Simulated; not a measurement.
Consider Bi$_{4}$Te$_{3}$.

Input

```
crystal:
  lattice:
    - [-4.4380881407, 0.0, 0.0]
    - [-2.2190440703, -3.8434970741, 0.0]
    - [-1.6640611484, -0.9607461519, 13.8358172674]
  atoms:
    - { symbol: Bi, position: [0.253560119, 0.253560119, 0.7897314881] }
    - { symbol: Bi, position: [-0.008466979, -0.008466979, 0.5044685119] }
    - { symbol: Bi, position: [0.0958796896, 0.0958796896, 0.0870261786] }
    - { symbol: Bi, position: [0.7325134504, 0.7325134504, 0.2071738214] }
    - { symbol: Te, position: [-0.37745343, -0.37745343, 0.6471] }
    - { symbol: Te, position: [-0.1105865532, -0.1105865532, 0.9130012797] }
    - { symbol: Te, position: [0.3556796932, 0.3556796932, 0.3811987203] }
basis:
  ecutwfc: 420
kpoints:
  mp_grid: { grid: [9, 9, 3] }
hamiltonian:
  xc: pbesol
scf:
  occupations: { method: gaussian, width: 0.03 }
output:
  forces: true
  stress: true
  eigenvalues: true
  write_density: true
  write_potential: true
  elf: true
  volumetric_format: npy
```

Launched as:

```sh
dft run input.yaml --threads 2 --pin off --max-ram 5120MiB --backend cpu --events-out ev --progress --plain --runs-dir out
```

Below, planes, directions and counts refer to the conventional cell (a = 7.69 Å, b = 4.44 Å, c = 13.97 Å, α = 90.00°, β = 97.91°, γ = 90.00°).

Space group Cm; not relaxed (largest force 0.6 eV/Å).

Method: DFT PBEsol, scalar-relativistic, plane waves, PAW.

What will maps of the valence pseudo-density and electron localisation function show?

Bi–Te (3.08 Å): the density is about 0.28 e/Å³ at the midpoint; the ELF peaks at about 0.65 in the valence shell of Te, 1.3 Å from its nucleus, and drops to about 0.35 between the two atoms.
Bi–Te (3.23 Å): ρ at the midpoint is about 0.21 e/Å³; the ELF peaks at about 0.65 in the valence shell of Te, 1.3 Å from its nucleus, and drops to about 0.35 between the two atoms.

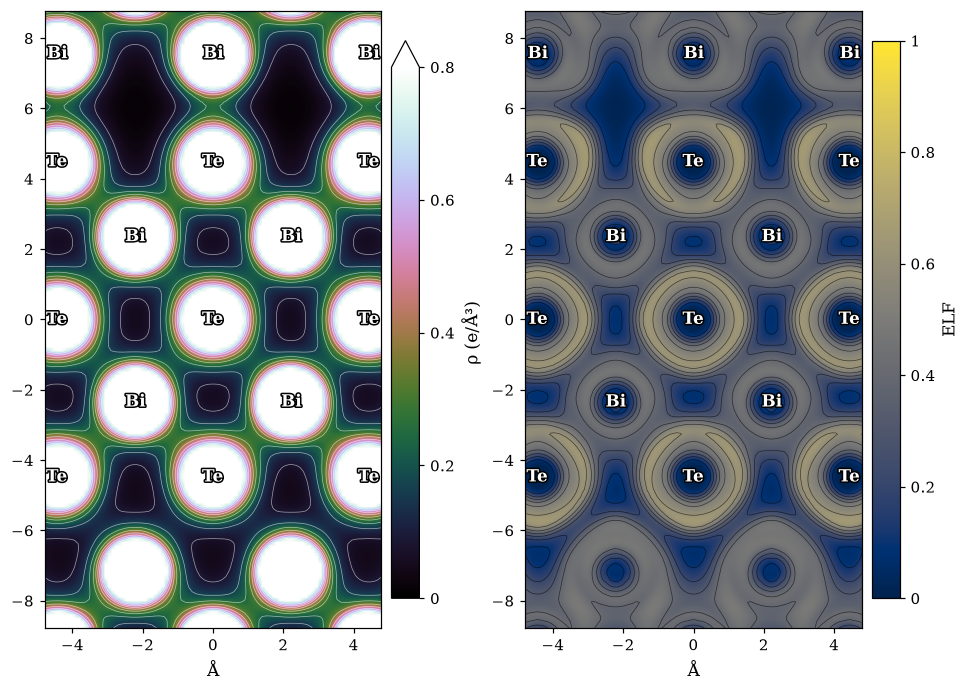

Computed valence pseudo-density and electron localisation function on the (101) plane of the conventional cell, in this order. Atoms just off the plane (Bi, 0.3 Å away) can leave unmarked features too.

The density is the valence pseudo-density of a PAW calculation; it isn't the true density close to the nuclei.

Cost: the PBEsol single point behind this (7 atoms in its input) took 38 s of wall time on 2 threads of Intel Xeon 6975P-C (Granite Rapids), with a peak memory of 1 GiB. The host was shared with other jobs. The program was a development build.
